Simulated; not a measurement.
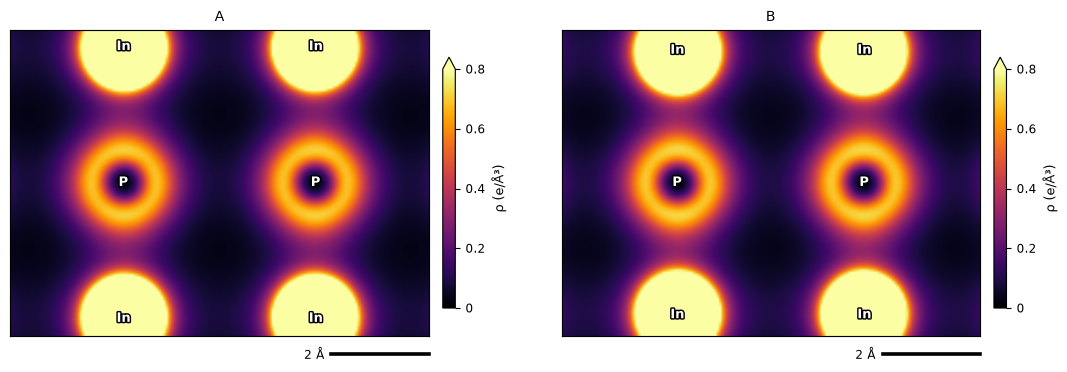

InP. The valence electron density of two cells that differ in size, on the (11̄0) plane of each (indices in the axes of the calculation cell), at one length scale and on one colour scale; one has 20.0 and the other 21.7 Å³ an atom.

All numbers below come from an electronic-structure code, Kohn-Sham DFT of a periodic cell, PBE, built-in PAW.

The larger cell:

```xyz
2
Lattice="0.0000 2.7872 2.7872 2.7872 0.0000 2.7872 2.7872 2.7872 0.0000" Properties=species:S:1:pos:R:3 pbc="T T T"
In    0.0000    0.0000    0.0000
P     2.7872    2.7872    2.7872
```

The smaller cell: a = 3.836 Å, b = 3.836 Å, c = 3.836 Å, α = 60.00°, β = 60.00°, γ = 60.00°.

Which is the denser cell? Describe the effect of the change.

Panel B is the smaller cell, by 8 % in volume. From the larger cell to the smaller, In–P goes from 2.79 to 2.71 Å, and the density at its midpoint from 0.29 to 0.32 e/Å³; the pressure goes from −1.4 to 5 GPa.

Timing: of two timed runs behind this (PBE single point; inputs of 2 atoms), the shorter took 0.96 s of wall time and the longer 1 s, on 2 threads of Intel Xeon Platinum 8259CL (Skylake/Cascade Lake). The hosts were shared with other jobs. The program was a development build.
